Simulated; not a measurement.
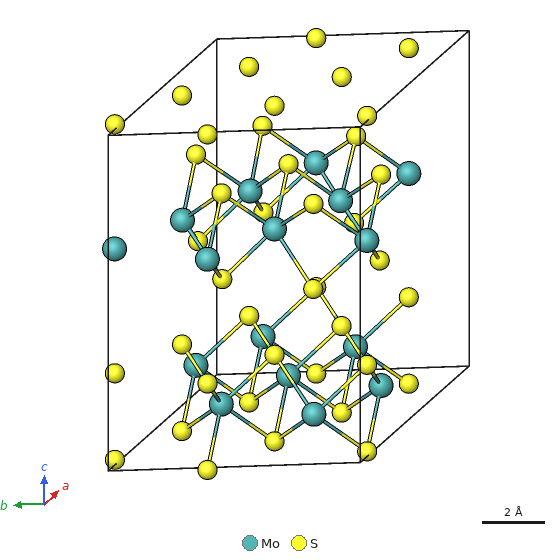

Drawn in the ball-and-stick manner and seen from a general direction. The frame is the supercell; atoms at its boundary are shown with their periodic copies. The host is MoS2, in a cell of 42 sites, and the cell carries a charge of -1.

**Which defect is modelled here, and what are its neighbours?**

A sulfur vacancy. Around the empty site lie three Mo at about 2.4 Å.

Computational set-up: DFT LDA, scalar-relativistic, plane waves, PAW, wavefunction cutoff 420 eV, Brillouin-zone sampling on a 2×2×2 mesh, Gaussian smearing of 0.01 eV, collinear spins.

**Does the defect carry a magnetic moment?**

Yes, a net moment of 0.5 μB per cell in this solution, though bands are partly filled on the k-mesh, so it needn't be a moment of the defect.

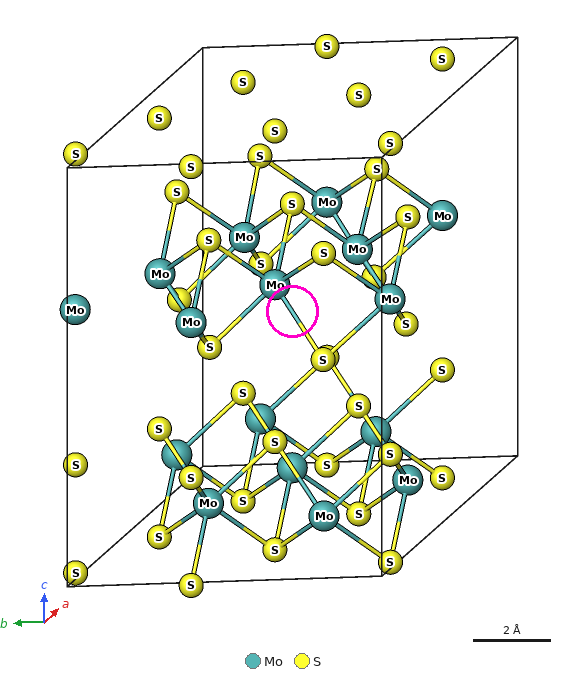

The same cell with a ring at the defect's site.

The atoms were relaxed in the host's cell with the program, DFT LDA, scalar-relativistic, plane waves, PAW.

Run time: the LDA relaxation behind this (41 atoms in its input) took 5.4 min of wall time on 4 threads of Intel Xeon at 2.7 GHz, with a peak memory of 4.1 GiB. The machine was shared with other jobs. The program was a development build.
